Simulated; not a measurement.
## A series of single points on TiRh

System: TiRh (P2/m, 2 atoms in the cell).
Method: DFT r2SCAN, scalar-relativistic, plane waves, PAW, no spin polarisation.

The 6 runs differ only in the geometry, by a strain of the cell at fixed fractional positions. Against run 4, the strain is εxz = 0.5 η. The structure derives from an entry of the Crystallography Open Database.

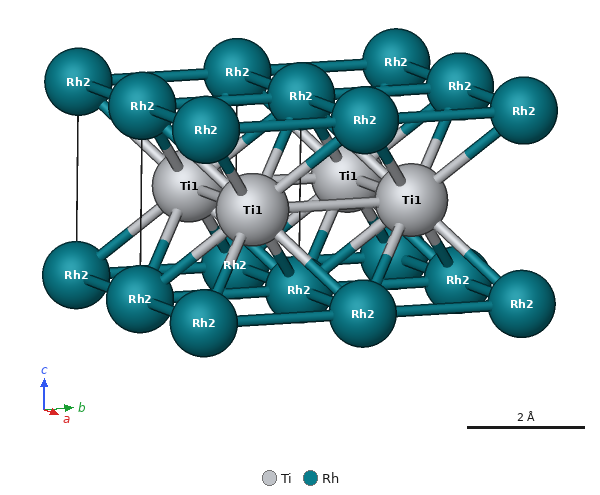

Figure 1. The structure of run 4 (ball-and-stick view of the cell of the calculation, repeated 2 × 2 × 1, seen slightly off an axis; atoms are numbered from 1 in the order of the input). An atom can appear more than once, as a periodic image.

## Input of run 4
```yaml
crystal:
  lattice:
    - [2.9489728385, 0.0, 0.0]
    - [0.0, 2.9489728385, 0.0]
    - [0.1015256062, 0.0, 3.3841868722]
  atoms:
    - { symbol: Ti, position: [0.5, 0.5, 0.5] }
    - { symbol: Rh, position: [0.0, 0.0, 0.0] }
basis:
  ecutwfc: 500
kpoints:
  mp_grid: { grid: [18, 18, 16] }
hamiltonian:
  xc: r2scan
scf:
  occupations: { method: gaussian, width: 0.1 }
output:
  forces: true
  stress: true
  eigenvalues: true
```

Command:
```bash
dft run input.yaml --threads 1 --pin off --max-ram 2560MiB --backend cpu --events-out ev --progress --plain --runs-dir out
```

Run 3 differs from it as follows:
```diff
-    - [0.1015256062, 0.0, 3.3841868722]
+    - [0.0676837374, 0.0, 3.3841868722]
```

## Results, with one run withheld

```tsv
run	strain parameter η (%)	free energy per atom, from the lowest run given (meV)	pressure (GPa)
1	−3.0000	0.00	0.04
2	−2.0000	0.24	0.05
3	−1.0000	?	?
4	0.0000	2.18	0.13
5	1.0000	3.88	0.20
6	3.0000	8.82	0.39
```

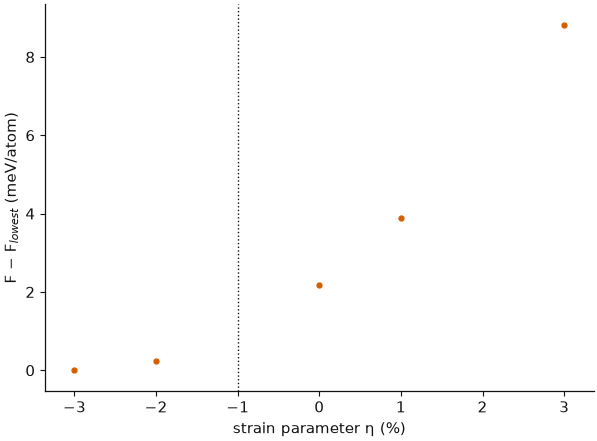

Figure 2. Free energy per atom of the runs given; the dotted line marks run 3.

Fit the runs given and predict run 3.

A cubic polynomial in the coordinate, fitted to the 5 runs given, misses them by under 0.01 meV per atom. With x = η + 0.2000, it reads F = 1.8944 + 1.3584 x + 0.2473 x² + 0.0014035 x³ (meV per atom). At run 3 it gives 0.97 meV per atom, and the run itself gives 0.97. The fit has no minimum inside this range.

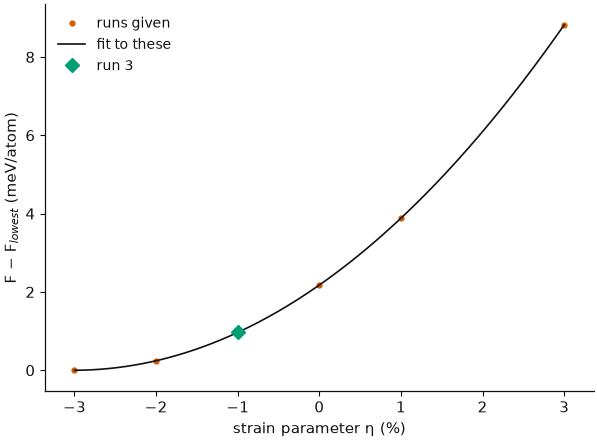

Figure 3. The fit and the withheld run.

## Output, shortened to warnings, some set-up lines, iterations and results (run 3)
```
Basis set: ecut = 500 eV, 749 PW (Γ), exchange–correlation on 96×96×100 points (64 copies of the dense FFT grid, shifted against one another)
Symmetry: 4 space group operations
k-points: 1460 of 5184
Initial density: superposition of atomic densities (neutral atoms: chi_scale 0, normalization atom), corrected by the library's trained network
[...]
SCF iter   1: F=—  HF=-8921.256165 eV  |F-HF|=—  |Δ(HF+E_count)|=         —  Δρ=2.86e-2  dr2=3.96e-1  dr2_τ=2.91e-2  ethr=1.77e-3  ⟨swp⟩=4.2  Hψ=108778  notcnv=0
SCF iter   2: F=—  HF=-8921.250446 eV  |F-HF|=—  |Δ(HF+E_count)|=   5.72e-3  Δρ=2.09e-2  dr2=1.47e-1  dr2_τ=2.92e-2  ethr=1.37e-3  ⟨swp⟩=2.0  Hψ=45182  notcnv=0  defer=243
SCF iter   3: F=—  HF=-8921.241671 eV  |F-HF|=—  |Δ(HF+E_count)|=   8.77e-3  Δρ=3.69e-3  dr2=2.66e-3  dr2_τ=2.01e-4  ethr=5.06e-4  ⟨swp⟩=2.1  Hψ=36573  notcnv=0  defer=243
SCF iter   4: F=—  HF=-8921.242647 eV  |F-HF|=—  |Δ(HF+E_count)|=   9.76e-4  Δρ=3.55e-3  dr2=3.71e-3  dr2_τ=3.55e-4  ethr=9.18e-6  ⟨swp⟩=2.0  Hψ=36292  notcnv=0  defer=243
SCF iter   5: F=—  HF=-8921.242662 eV  |F-HF|=—  |Δ(HF+E_count)|=   1.55e-5  Δρ=4.51e-4  dr2=1.35e-5  dr2_τ=3.35e-6  ethr=9.18e-6  ⟨swp⟩=2.3  Hψ=42845  notcnv=0  defer=243
SCF iter   6: F=—  HF=-8921.242680 eV  |F-HF|=—  |Δ(HF+E_count)|=   1.73e-5  Δρ=7.36e-5  dr2=6.90e-7  dr2_τ=8.85e-8  ethr=4.65e-8  ⟨swp⟩=2.0  Hψ=48967  notcnv=0  defer=243
SCF iter   7: F=-8921.242680 eV  HF=-8921.242680 eV  |F-HF|=2.08e-8  |Δ(HF+E_count)|=   4.62e-7  Δρ=1.72e-5  dr2=2.89e-8  dr2_τ=1.94e-9  ethr=3.45e-10  ⟨swp⟩=5.5  Hψ=121722  …
SCF 1 converged in 7 iterations: F = -8921.242680 eV  dr2 = 2.89e-8
SCF converged after 7 iterations
Free energy (F): -8921.242680 eV
Harris-Foulkes:  -8921.242680 eV  (|F-HF|=2.08e-8)
Internal energy: -8921.230590 eV  (E = F + TS)
E sigma→0 (E₀):  -8921.236635 eV
Entropy (-TS):   -0.012090 eV (-6.045 meV/atom)
Fermi energy:    18.782076 eV
--- Per-component energies (eV) ---
  E_band       = -280.991195
  E_kinetic    = 846.817865
  E_local      = -2445.239010  (includes V_loc(G=0)·N_el)
  E_nonlocal   = 360.916739
  E_hartree    = 914.473611
  E_xc         = -311.012849
  E_vxc        = -449.354640  (∫ρ·V_xc dr)
  E_paw        = -4660.338240  (= ΣΔE_a)
  E_vpaw       = -453.931592  (= ΣTr[D̂ρ^β])
  E_aug_tail   = 0.000752  (compensation charges beyond the density's cutoff)
  E_vtau       = 30.849579  (kinetic-family band-sum trace: ∫τ·v_τ [+ j·A + Jᵃ·Aᵃ] dr)
  E_ewald      = -3626.226042
  E_core_change = -0.623417  (= ΣΔE_core)
  E_smearing   = -0.012090  (= −TS)
  E_closure    = 0.000000  (closes the sum)
  Σ components = -8921.242680   (vs F -8921.242680, Δ=0.00e0)
--- Forces (eV/Å), atoms counted from 1 ---
  atom   1  Ti     0.00000000     0.00000000     0.00000000
  atom   2  Rh     0.00000000     0.00000000     0.00000000
  max |Σ_I F_I| component: 1.42e-29 eV/Å
--- Stress (GPa, compression-positive) ---
       -0.111112      -0.000000      -1.053951
       -0.000000      -0.184595       0.000000
       -1.053952       0.000000       0.536460
  P = ⅓ Tr σ = 0.0803 GPa (0.803 kbar)
```

Time and hardware: 6 timed runs behind this (r2SCAN single point; inputs of 2 atoms) took 33 to 99 s of wall time each (median 97 s), on one thread of Arm Neoverse V2. The hosts were shared, and the program was a development build.
